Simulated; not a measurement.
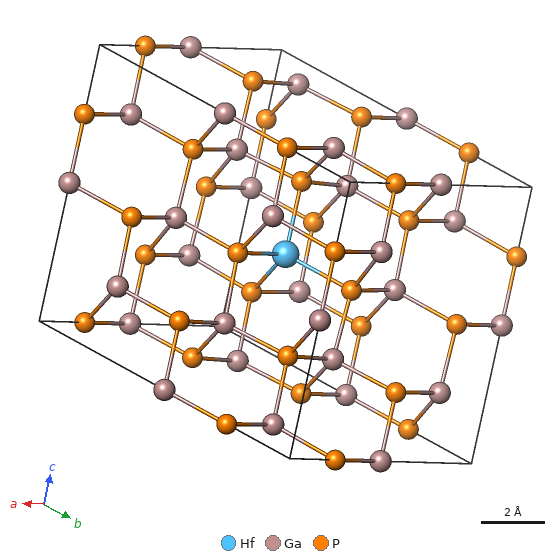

View from a general direction, drawn as a ball-and-stick model. One supercell is framed, with atoms on its boundary repeated. The host is GaP, in a cell of 32 sites, and the cell carries a charge of +1.

Q: Name the defect and give its surroundings.

A: Hafnium on a gallium site (a substitutional impurity). It is bonded to four P in a tetrahedral arrangement at about 2.5 Å.

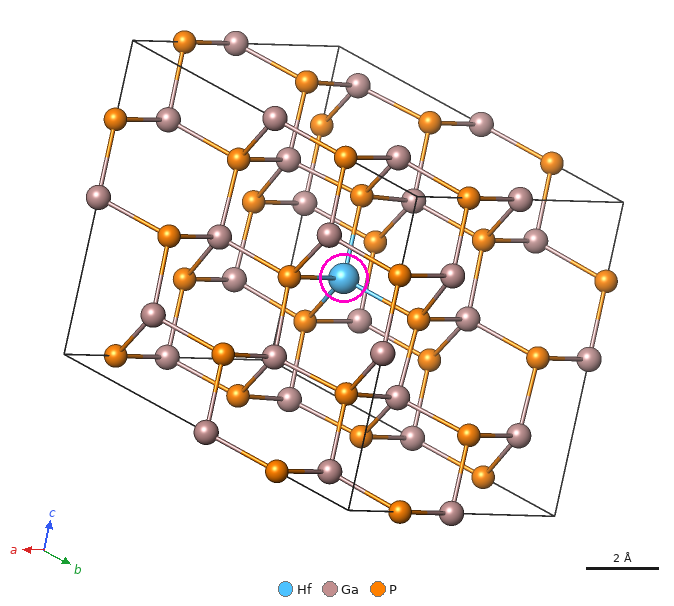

The same cell with a ring at the defect's site.

The atoms were relaxed in the host's cell with DFT PBEsol, scalar-relativistic, plane waves, PAW.

The PBEsol relaxation behind this (32 atoms in its input) took 28 s of wall time on 8 threads of Arm Neoverse V1, with a peak memory of 1.5 GiB. The machine was shared with other jobs. The program was a development build.
